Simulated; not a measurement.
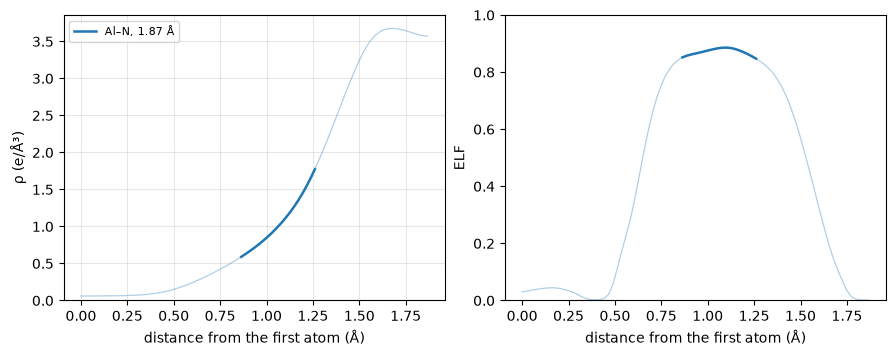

*AlN. Valence charge density (pseudo) and electron localisation function along straight lines between neighbouring atoms. Thin, pale parts lie inside the atomic spheres.*

Space group P2₁; not relaxed (largest force 0.6 eV/Å).

Level of theory: DFT LDA, scalar-relativistic, plane waves, PAW.

Core electrons are frozen (PAW), and the valence fields are smoothed inside the atomic spheres.

**What can be read from the curves?**

Al–N (1.87 Å): the density is about 0.71 e/Å³ at the midpoint; the ELF peaks at about 0.90 in the valence shell of N, 0.8 Å from its nucleus, and is about 0.85 at the midpoint.

Cost: the LDA single point behind this (4 atoms in its input) took 5.1 s (wall time) on one thread of Intel Xeon 6975P-C (Granite Rapids), with a peak memory of 0.43 GiB. The host was shared, and the program was a development build.
